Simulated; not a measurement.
This input was run:

```
crystal:
  lattice:
    - [4.3448392139, 0.0, 0.0]
    - [-2.172419607, 3.7627411346, 0.0]
    - [0.0, 0.0, 5.21606]
  atoms:
    - { symbol: Ba, position: [0.0, 0.0, 0.0] }
    - { symbol: Al, position: [0.6666666667, 0.3333333333, 0.5395] }
    - { symbol: Ge, position: [0.3333333333, 0.6666666667, 0.4551] }
    - { symbol: H, position: [0.6666666667, 0.3333333333, 0.8703] }
kpoints:
  mp_grid: { grid: [6, 6, 5] }
  band_path:
    path:
      - [0.0, 0.0, 0.0]
      - [0.5, 0.0, 0.0]
      - [0.3333333333, 0.3333333333, 0.0]
      - [0.0, 0.0, 0.0]
      - [0.0, 0.0, 0.5]
      - [0.5, 0.0, 0.5]
      - [0.3333333333, 0.3333333333, 0.5]
      - [0.0, 0.0, 0.5]
      - [0.5, 0.0, 0.5]
    npoints: 8
scf:
  occupations: { method: fermi_dirac, width: 0.03 }
hamiltonian:
  xc: pbe
  pseudopotentials: { kind: all_electron, lapw: { basis_error: 0.001 } }
output:
  forces: true
  stress: true
  eigenvalues: true
  fatbands: true
  populations: true
  dos: { projected: true, de: 0.2, e_range: [-14, 8] }
```

What does the calculation give for the electronic structure? The path is Γ–M–K–Γ–A–L–H–A–L.

The material is gapped. The gap along this path is 0.84 eV and indirect, from the valence-band top between A and L to the conduction-band bottom at M; the smallest direct gap is 1.29 eV, at M. The top valence band spans 0.8 eV and the lowest conduction band 2.5 eV. The direct gaps are 1.43 eV at A, 2.00 eV at K and 3.62 eV at H.

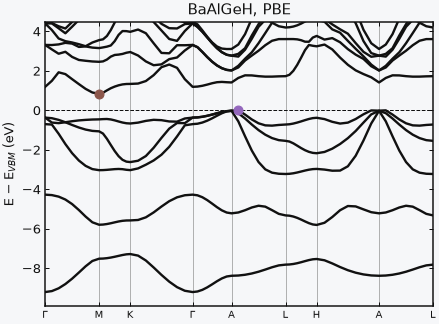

Band structure. Energies are counted from the top of the valence band. The path runs straight from each named point to the next.

Time and hardware: the run behind this (4 atoms in its input) took 70 s of wall time on one thread (processor not recorded). The program was a development build.
